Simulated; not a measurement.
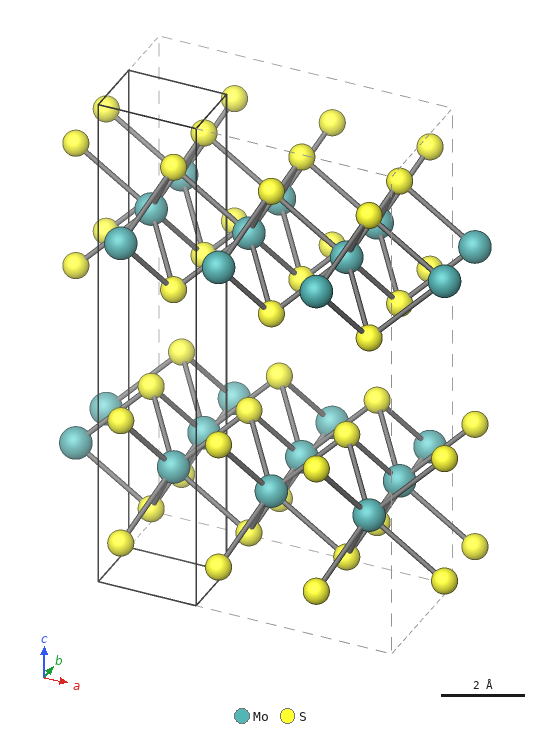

Drawn in the ball-and-stick manner and seen slightly off an axis. The solid frame is a single conventional unit cell within a 3×2×1 block. Every bond is drawn to its end, so some atoms lie outside the box. Cell: a = 3.244 Å, b = 3.244 Å, c = 11.971 Å, α = 90.00°, β = 90.00°, γ = 120.00°.

Description:

The material is MoS2. Its lattice is primitive hexagonal, its space group P6_3/mmc (No. 194). The arrangement is known as 2H molybdenite (MoS₂) type. Content of the cell: 2 Mo, 4 S (Z = 2). Mo bonds to six S in a trigonal prismatic arrangement at about 2.4 Å. Each S has three Mo in a trigonal pyramidal arrangement at about 2.4 Å. Some metal-metal contacts may not be counted. The contacts within bonding distance build MoS2 layers parallel to (001).

The structure was taken from a structure listed in the Materials Project. Later steps of the study changed the cell or its atoms. A calculation with the program used it as input.

At this level of theory the cell isn't at rest (stretched, at -5 GPa), so its distances can differ from those at equilibrium, the more so the softer the solid.

Cost: the run behind this (6 atoms in its input, 2 SCF iterations) took 9 s on one thread of Intel Xeon 6975P-C (Granite Rapids), with a peak memory of 0.51 GiB. Launch command: `dft run input.yaml --threads 1 --pin off --max-ram 2560MiB --backend cpu --events-out ev --progress --plain --runs-dir out`. The host was shared with other jobs. The program was a development build.
